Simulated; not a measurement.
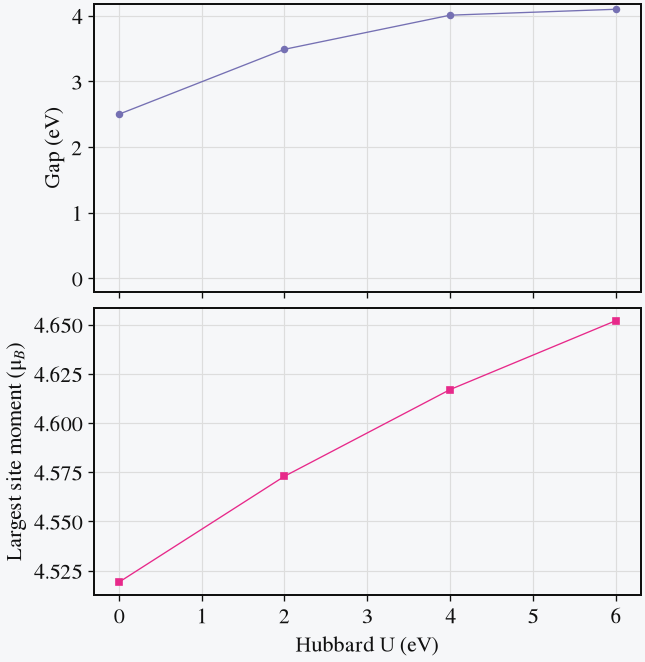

Band gap on the k mesh and largest site moment against U.

System: CdI2-type MnBr$_{2}$, space group P-3m1, 3 atoms in the cell; a = 3.820 Å, c = 6.190 Å (hexagonal axes). A Hubbard U on Mn d is varied; the state is ferromagnetic throughout. Method: r2SCAN, built-in PAW set, collinear spin, no spin-orbit coupling, 8×8×4 k mesh, 500 eV cutoff.

> What does U do to the gap and the moment?

The gap goes from 2.50 eV at U = 0 eV to 4.10 eV at U = 6 eV. For each eV of U it grows by 0.50 eV at first and by 0.04 eV at the end. The largest site moment rises from 4.52 to 4.65 μB.

| U (eV) | gap (eV) | moment (μB) |
| --- | --- | --- |
| 0 | 2.50 | 4.52 |
| 2 | 3.49 | 4.57 |
| 4 | 4.01 | 4.62 |
| 6 | 4.10 | 4.65 |

Spin-orbit coupling is left out, which matters for Br. The magnetic state is the one that this start led to; another may lie lower. The PAW data sets were made with another functional. LDA, GGA and most meta-GGA functionals understate gaps. The size of a U depends on the program's projectors, so values don't carry over to other programs.

Run times: 4 timed runs behind this (inputs of 3 atoms) took 7.5 to 8.4 s of wall time each, on 2 threads of Intel Xeon 6975P-C (Granite Rapids). Launch command: `dft run input.yaml --threads 2 --pin off --max-ram 6144MiB --backend cpu --events-out ev --progress --plain --runs-dir out`. The hosts were shared, and the program was a development build.
